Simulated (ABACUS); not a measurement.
## Ge: geometry relaxation (part 3 of 3)

The same run, continued: Ge (I4₁/amd, 2 atoms in the cell); Kohn-Sham DFT of a periodic cell, LDA, PseudoDojo NC SR 0.4.1 LDA stringent, no spin polarisation (ABACUS 3.10.1); cutoff 1687.11 eV, 9×9×9 k-mesh, fermi-dirac of 0.05 eV. The structure derives from a Materials Project entry.

Geometry of the input (Å; fractional positions):
```
-2.5745  2.5745  1.3974
2.5745  -2.5745  1.3974
2.5745  2.5745  -1.3974
Ge 0.5000  0.5000  0.0000
Ge 0.2500  0.7500  0.5000
```

### Output, continued
```
----------------------------------------------------------
 E_KohnSham     -1117.7550025672     -15207.8370029185
 E_KS(sigma->0) -1117.7547645303     -15207.8337642601
 E_Harris       -1117.7559991365     -15207.8505619398
 E_band         -141.0207129212      -1918.6852317511
 E_one_elec     -882.8645924701      -12011.9890200407
 E_Hartree      432.5038419950       5884.5166580242
 E_xc           -108.4824149669      -1475.9789763504
 E_Ewald        -558.9113610514      -7604.3791872348
 E_entropy(-TS) -0.0004760738        -0.0064773167
 E_descf        0.0000000000         0.0000000000
 E_exx          0.0000000000         0.0000000000
 E_Fermi        0.9960256204         13.5516237913
----------------------------------------------------------

 charge density convergence is achieved
 final etot is -15207.83700291850 eV
 EFERMI = 13.55162379134 eV

 STATE ENERGY(eV) AND OCCUPATIONS    NSPIN == 1
[... levels at 19 further k points ...]

------------------------------------------------------------------------------------------
 TOTAL-FORCE (eV/Angstrom)
------------------------------------------------------------------------------------------
                       Ge1         0.0000000000         0.0000000000         0.0000000000
                       Ge2         0.0000000000         0.0000000000         0.0000000000
------------------------------------------------------------------------------------------

----------------------------------------------------------------
 TOTAL-STRESS (KBAR)
----------------------------------------------------------------
        -0.6614378044        -0.0000000000        -0.0000000000
        -0.0000000000        -0.6614378044         0.0000000000
         0.0000000000         0.0000000000         0.2761015363
----------------------------------------------------------------
 TOTAL-PRESSURE: -0.348925 KBAR

 Largest gradient in force is 0.000000 eV/A.
 Threshold is 0.010000 eV/A.

 Largest gradient in stress is 0.661438 kbar.
 Threshold is 0.500000 kbar.

 Relaxation is not converged yet!
DIRECT COORDINATES
    atom                   x                   y                   z     mag                  vx                  vy                  vz
taud_Ge1            0.5000000000        0.5000000000        0.0000000000  0.0000        0.0000000000        0.0000000000        0.0000000000
taud_Ge2            0.2500000000        0.7500000000        0.5000000000  0.0000        0.0000000000        0.0000000000        0.0000000000

                          Volume (Bohr^3) = 242.639643
                             Volume (A^3) = 35.955443

 Lattice vectors: (Cartesian coordinate: in unit of a_0)
            -2.545870           +2.545870           +1.386860
            +2.545870           -2.545870           +1.386860
            +2.545870           +2.545870           -1.386860
 Reciprocal vectors: (Cartesian coordinate: in unit of 2 pi/a_0)
            +0.000000           +0.196397           +0.360527
            +0.196397           +0.000000           +0.360527
            +0.196397           +0.196397           +0.000000

 -------------------------------------------
 STEP OF RELAXATION : 4
 -------------------------------------------

[... set-up of the moved cell ...]

 PW ALGORITHM --------------- ION=   4  ELEC=   1--------------------------------
 Notice: Threshold on eigenvalues was too large.
 hsover_error=0.440000 > DRHO=0.000001
 Origin diag ethr = 0.010000
 New diag ethr = 0.000000

 Density error is 0.000001061403
                          Error Threshold = 0.000000002478
----------------------------------------------------------
     Energy           Rydberg                 eV
----------------------------------------------------------
 E_KohnSham     -1117.7550029616     -15207.8370082841
 E_Harris       -1117.7577450961     -15207.8743169381
 E_Fermi        0.9958751228         13.5495761665
----------------------------------------------------------

 PW ALGORITHM --------------- ION=   4  ELEC=   2--------------------------------

 Density error is 0.000000081796
                          Error Threshold = 0.000000002412
----------------------------------------------------------
     Energy           Rydberg                 eV
----------------------------------------------------------
 E_KohnSham     -1117.7550029952     -15207.8370087421
 E_Harris       -1117.7529679884     -15207.8093210540
 E_Fermi        0.9958958603         13.5498583142
----------------------------------------------------------

 PW ALGORITHM --------------- ION=   4  ELEC=   3--------------------------------

 Density error is 0.000000001482
                          Error Threshold = 0.000000000186
----------------------------------------------------------
     Energy           Rydberg                 eV
----------------------------------------------------------
 E_KohnSham     -1117.7550029988     -15207.8370087909
 E_KS(sigma->0) -1117.7547644528     -15207.8337632057
 E_Harris       -1117.7553244740     -15207.8413826851
 E_band         -141.0248297673      -1918.7412443152
 E_one_elec     -882.8873027228      -12012.2980088813
 E_Hartree      432.5134706556       5884.6476626724
 E_xc           -108.4823702398      -1475.9783678067
 E_Ewald        -558.8983235998      -7604.2018036049
 E_entropy(-TS) -0.0004770921        -0.0064911704
 E_descf        0.0000000000         0.0000000000
 E_exx          0.0000000000         0.0000000000
 E_Fermi        0.9959110703         13.5500652579
----------------------------------------------------------

 charge density convergence is achieved
 final etot is -15207.83700879089 eV
 EFERMI = 13.55006525788 eV

 STATE ENERGY(eV) AND OCCUPATIONS    NSPIN == 1
 1/19 kpoint (Cartesian) = 0.00000 0.00000 0.00000 (5841 pws)
       1    -149.271787       0.002743
       2    -149.271098       0.002743
       3     -96.931897       0.002743
       4     -96.931728       0.002743
       5     -96.915941       0.002743
       6     -96.915941       0.002743
       7     -96.911274       0.002743
       8     -96.911274       0.002743
       9     -11.303915       0.002743
      10     -11.252588       0.002743
      11     -11.223736       0.002743
      12     -11.218270       0.002743
      13     -11.105725       0.002743
      14     -11.105725       0.002743
      15     -11.098654       0.002743
      16     -11.098654       0.002743
      17     -11.030397       0.002743
      18     -10.957578       0.002743
      19      -0.044340       0.002743
      20       9.490978       0.002743
      21      11.138373       0.002743
      22      11.138373       0.002743
      23      16.852584       0.000000
      24      21.285285       0.000000
      25      21.285285       0.000000
      26      21.764422       0.000000
      27      21.961916       0.000000

 2/19 kpoint (Cartesian) = 0.02182 0.00000 -0.04006 (5837 pws)
       1    -149.271755       0.021948
       2    -149.271098       0.021948
       3     -96.932184       0.021948
       4     -96.932032       0.021948
       5     -96.915935       0.021948
       6     -96.915770       0.021948
       7     -96.911401       0.021948
       8     -96.911243       0.021948
       9     -11.298648       0.021948
      10     -11.235565       0.021948
      11     -11.216822       0.021948
      12     -11.197817       0.021948
      13     -11.118768       0.021948
      14     -11.115719       0.021948
      15     -11.100420       0.021948
      16     -11.099850       0.021948
      17     -11.033505       0.021948
      18     -10.963352       0.021948
      19       0.262865       0.021948
      20       9.070029       0.021948
      21      11.134806       0.021948
      22      12.126049       0.021948
      23      17.425830       0.000000
      24      19.293563       0.000000
      25      19.792895       0.000000
      26      20.653550       0.000000
      27      21.161149       0.000000

 3/19 kpoint (Cartesian) = 0.04364 0.00000 -0.08012 (5808 pws)
       1    -149.271670       0.021948
       2    -149.271101       0.021948
       3     -96.932902       0.021948
       4     -96.932797       0.021948
       5     -96.915921       0.021948
       6     -96.915294       0.021948
       7     -96.911766       0.021948
       8     -96.911165       0.021948
       9     -11.283595       0.021948
      10     -11.199764       0.021948
      11     -11.199729       0.021948
      12     -11.164782       0.021948
      13     -11.143026       0.021948
      14     -11.115739       0.021948
      15     -11.112274       0.021948
      16     -11.104543       0.021948
      17     -11.042247       0.021948
      18     -10.977260       0.021948
      19       1.182826       0.021948
      20       8.745388       0.021948
      21      11.238542       0.021948
      22      13.977937       0.000004
      23      15.571641       0.000000
      24      16.790103       0.000000
      25      18.781533       0.000000
      26      19.205246       0.000000
      27      20.164694       0.000000

 4/19 kpoint (Cartesian) = 0.06547 0.00000 -0.12018 (5814 pws)
       1    -149.271565       0.021948
       2    -149.271115       0.021948
       3     -96.933723       0.021948
       4     -96.933673       0.021948
       5     -96.915902       0.021948
       6     -96.914613       0.021948
       7     -96.912328       0.021948
       8     -96.911078       0.021948
       9     -11.267179       0.021948
      10     -11.190268       0.021948
      11     -11.182844       0.021948
      12     -11.174467       0.021948
      13     -11.155304       0.021948
      14     -11.128445       0.021948
      15     -11.090912       0.021948
      16     -11.061841       0.021948
      17     -11.054794       0.021948
      18     -10.994049       0.021948
      19       2.698353       0.021948
      20       8.756029       0.021948
      21      11.581849       0.021948
      22      11.881072       0.021948
      23      13.981619       0.000004
      24      16.579211       0.000000
      25      17.630244       0.000000
      26      18.298676       0.000000
      27      21.740496       0.000000

 5/19 kpoint (Cartesian) = 0.08729 0.00000 -0.16023 (5817 pws)
       1    -149.271486       0.021948
       2    -149.271134       0.021948
       3     -96.934262       0.021948
       4     -96.934242       0.021948
       5     -96.915891       0.021948
       6     -96.913857       0.021948
       7     -96.913005       0.021948
       8     -96.911022       0.021948
       9     -11.256053       0.021948
      10     -11.203596       0.021948
      11     -11.199849       0.021948
      12     -11.171632       0.021948
      13     -11.143636       0.021948
      14     -11.139598       0.021948
      15     -11.066223       0.021948
      16     -11.052140       0.021948
      17     -11.034050       0.021948
      18     -11.005214       0.021948
      19       4.673714       0.021948
      20       7.675553       0.021948
      21      10.632776       0.021948
      22      11.991893       0.021948
      23      12.029778       0.021948
      24      16.238017       0.000000
      25      17.188600       0.000000
      26      18.985106       0.000000
      27      22.047520       0.000000

 6/19 kpoint (Cartesian) = -0.02182 -0.02182 0.08012 (5815 pws)
       1    -149.271689       0.021948
       2    -149.271083       0.021948
       3     -96.932901       0.021948
       4     -96.932789       0.021948
       5     -96.915746       0.021948
       6     -96.915738       0.021948
       7     -96.911339       0.021948
       8     -96.911333       0.021948
       9     -11.288844       0.021948
      10     -11.204326       0.021948
      11     -11.196645       0.021948
      12     -11.156158       0.021948
      13     -11.138551       0.021948
      14     -11.130768       0.021948
      15     -11.115397       0.021948
      16     -11.103223       0.021948
      17     -11.038488       0.021948
      18     -10.971452       0.021948
      19       1.043712       0.021948
      20       9.181539       0.021948
      21      12.075039       0.021948
      22      12.801174       0.021948
      23      16.176066       0.000000
      24      16.380747       0.000000
      25      18.380508       0.000000
      26      19.797250       0.000000
      27      19.976345       0.000000

[... levels at 13 further k points ...]

------------------------------------------------------------------------------------------
 TOTAL-FORCE (eV/Angstrom)
------------------------------------------------------------------------------------------
                       Ge1         0.0000000000         0.0000000000         0.0000000000
                       Ge2         0.0000000000         0.0000000000         0.0000000000
------------------------------------------------------------------------------------------

----------------------------------------------------------------
 TOTAL-STRESS (KBAR)
----------------------------------------------------------------
        -0.3277486735         0.0000000000         0.0000000000
         0.0000000000        -0.3277486735        -0.0000000000
        -0.0000000000        -0.0000000000        -0.0218178189
----------------------------------------------------------------
 TOTAL-PRESSURE: -0.225772 KBAR

 Largest gradient in force is 0.000000 eV/A.
 Threshold is 0.010000 eV/A.

 Largest gradient in stress is 0.327749 kbar.
 Threshold is 0.500000 kbar.

 Relaxation is converged!

 --------------------------------------------
 !FINAL_ETOT_IS -15207.8370087908897403 eV
 --------------------------------------------
```

### Trajectory as extended XYZ (Å, eV, eV/Å), 4 frames, from step=0 to step=3
```
2
Lattice="-2.5745 2.5745 1.3974 2.5745 -2.5745 1.3974 2.5745 2.5745 -1.3974" Properties=species:S:1:pos:R:3:forces:R:3 step=0 energy=-15207.82858 pressure_GPa=-2.36
Ge    0.0000    0.0000    1.3974    0.0000   0.0000   0.0000
Ge    2.5745    0.0000    0.6987    0.0000   0.0000   0.0000
2
Lattice="-2.5357 2.5357 1.3824 2.5357 -2.5357 1.3824 2.5357 2.5357 -1.3824" Properties=species:S:1:pos:R:3:forces:R:3 step=1 energy=-15207.83580 pressure_GPa=0.96
Ge    0.0000    0.0000    1.3824    0.0000   0.0000   0.0000
Ge    2.5357    0.0000    0.6912    0.0000   0.0000   0.0000
2
Lattice="-2.5462 2.5462 1.3864 2.5462 -2.5462 1.3864 2.5462 2.5462 -1.3864" Properties=species:S:1:pos:R:3:forces:R:3 step=2 energy=-15207.83700 pressure_GPa=-0.03
Ge    0.0000    0.0000    1.3864    0.0000   0.0000   0.0000
Ge    2.5462    0.0000    0.6932    0.0000   0.0000   0.0000
2
Lattice="-2.5459 2.5459 1.3869 2.5459 -2.5459 1.3869 2.5459 2.5459 -1.3869" Properties=species:S:1:pos:R:3:forces:R:3 step=3 energy=-15207.83701 pressure_GPa=-0.02
Ge    0.0000    0.0000    1.3869    0.0000   0.0000   0.0000
Ge    2.5459    0.0000    0.6934    0.0000   0.0000   0.0000
```

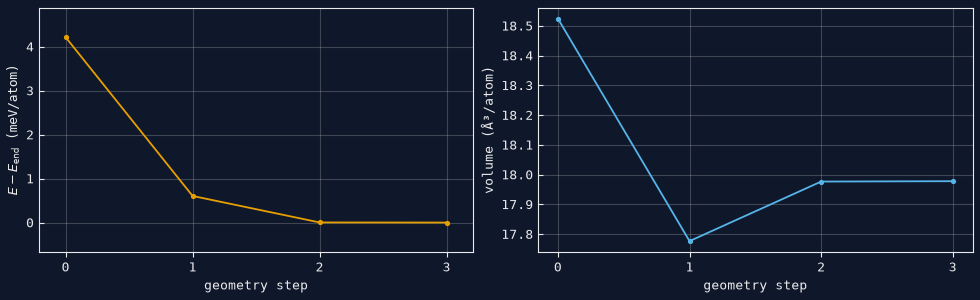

Fig. 1: Progress of the relaxation, step by step (steps are counted from 0).

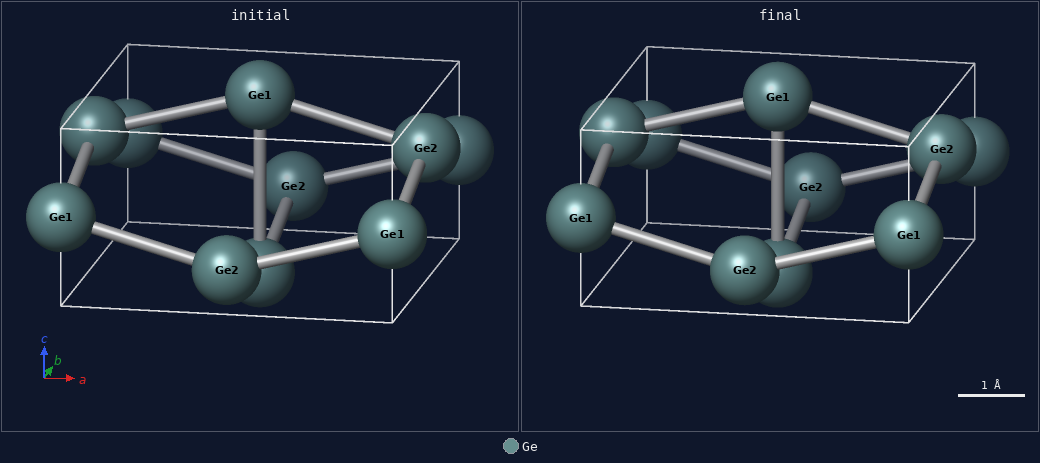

Fig. 2: Before (left) and after (right) the relaxation, at one scale (ball-and-stick view of the cell 2 times as large as that of the calculation, set on its symmetry axes, seen slightly off an axis). After 3 geometry steps the energy has fallen by 4.2 meV per atom. All forces vanish by symmetry, so only the cell relaxes. The pressure goes from −2.36 to −0.02 GPa. No atom moves by more than 0.005 Å relative to the cell. The drawn cell changes as follows: a = b 5.149 → 5.092 Å (−1.1 %), c 2.795 → 2.774 Å (−0.8 %); the volume changes by −2.9 %. Distances before and after: Ge1–Ge2 2.668 → 2.639 Å, Ge1–Ge1 2.795 → 2.774 Å. The space group stays I4_1/amd (No. 141). (Atoms are counted from 1 in the order of the input.)

### Summary

| quantity | value |
| --- | --- |
| outcome | converged |
| space group (tolerance 0.01 Å) | I4₁/amd (141) |
| electrons treated | 44 |
| free energy | −15207.8370 eV |
| Fermi energy | 13.550 eV |
| gap on the k-point mesh | none (metallic) |
| pressure | −0.02 GPa |
| final volume | 35.96 Å³ |
| largest force (length of the vector) at the end | under 0.001 eV/Å |
| final cell | a = 3.858 Å, b = 3.858 Å, c = 3.858 Å, α = 97.42°, β = 97.42°, γ = 137.87° |
| hardware | 4 threads of Intel Xeon (Sapphire Rapids), 16 GiB of memory available, shared host |
